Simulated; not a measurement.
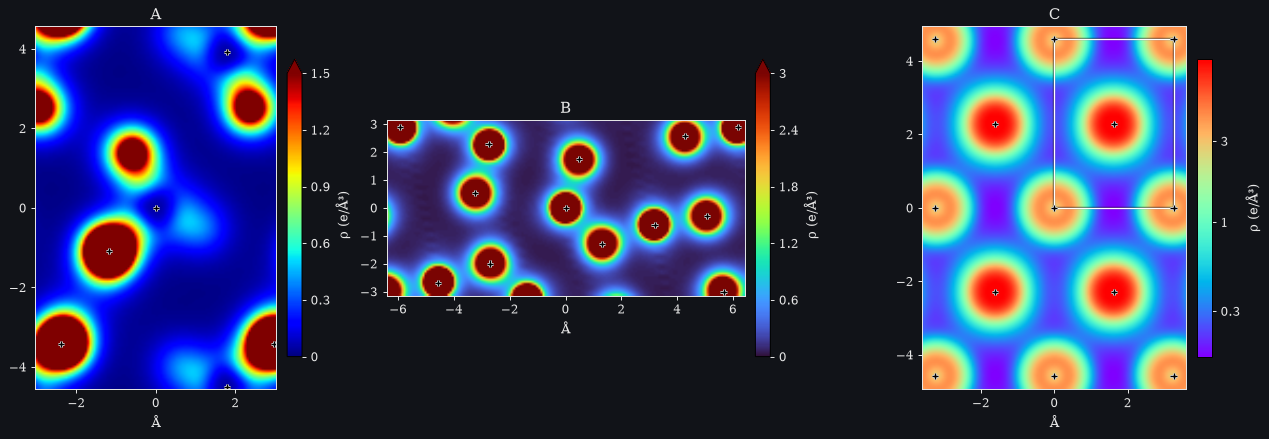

The valence electron density of 3 systems, each on a plane through atoms (crosses mark nuclei in the plane).

Level of theory: DFT LDA, scalar-relativistic, plane waves, PAW.

System 1: SiO2, the (110) plane of the conventional cell. Space group P3₁21.

```yaml
crystal:
  lattice:
    - [4.86561, 0.00000, 0.00000]
    - [-2.43281, 4.21375, 0.00000]
    - [0.00000, 0.00000, 5.36472]
  atoms:
    - { symbol: Si, position: [0.53529, 0.00000, 0.33333] }
    - { symbol: Si, position: [0.00000, 0.53529, 0.66667] }
    - { symbol: Si, position: [0.46471, 0.46471, 0.00000] }
    - { symbol: O, position: [0.13494, 0.41115, 0.88792] }
    - { symbol: O, position: [0.58885, 0.72380, 0.22126] }
    - { symbol: O, position: [0.27620, 0.86506, 0.55459] }
    - { symbol: O, position: [0.41115, 0.13494, 0.11208] }
    - { symbol: O, position: [0.72380, 0.58885, 0.77874] }
    - { symbol: O, position: [0.86506, 0.27620, 0.44541] }
```

System 2: Ga2O3, the (010) plane of the conventional cell. Space group C2/m.

```
CELL_PARAMETERS angstrom
12.13420 0.00000 0.01107
0.00000 3.01592 0.00000
-1.37183 0.00000 5.58521
ATOMIC_POSITIONS crystal
Ga 0.09070 0.00000 0.79506
Ga 0.59070 0.50000 0.79506
Ga 0.40930 0.50000 0.20494
Ga 0.90930 0.00000 0.20494
Ga 0.15889 0.50000 0.31430
Ga 0.65889 0.00000 0.31430
Ga 0.34111 0.00000 0.68570
Ga 0.84111 0.50000 0.68570
O 0.16569 0.00000 0.10935
O 0.66569 0.50000 0.10935
O 0.33431 0.50000 0.89065
O 0.83431 0.00000 0.89065
O 0.17308 0.00000 0.56220
O 0.67308 0.50000 0.56220
O 0.32692 0.50000 0.43780
O 0.82692 0.00000 0.43780
O 0.49642 0.00000 0.25579
O 0.99642 0.50000 0.25579
O 0.00358 0.50000 0.74421
O 0.50358 0.00000 0.74421
```

System 3: ZrIr, the (110) plane of the conventional cell. Space group Pm-3m; computed without spin polarisation.

```xyz
2
Lattice="3.2460 0.0000 0.0000 0.0000 3.2460 0.0000 0.0000 0.0000 3.2460" Properties=species:S:1:pos:R:3 pbc="T T T"
Zr    1.6230    1.6230    1.6230
Ir    0.0000    0.0000    0.0000
```

> Match each panel to its system.

Panel A is system 1, SiO2: the plane holds Si and O. Si–O (1.61 Å): ρ is about 1.3 e/Å³ halfway. Panel B is system 2, Ga2O3: the plane holds Ga and O. Ga–O (1.82 Å): ρ is about 0.89 e/Å³ halfway. Panel C is system 3, ZrIr: the plane holds Zr and Ir. Zr–Ir (2.81 Å): the density is about 0.33 e/Å³ at the midpoint.

Timing: 3 timed runs behind this (LDA cell relaxation; inputs of 2 to 10 atoms) took 18 to 37 s of wall time each, on 1 to 4 threads of Intel Xeon Platinum 8375C (Ice Lake) or Intel Xeon Platinum 8488C (Sapphire Rapids). Launch command of the longest: `dft run input.yaml --threads 4 --pin off --max-ram 16384MiB --backend cpu --events-out ev --progress --plain --runs-dir out`. The hosts were shared with other jobs. The program was a development build.
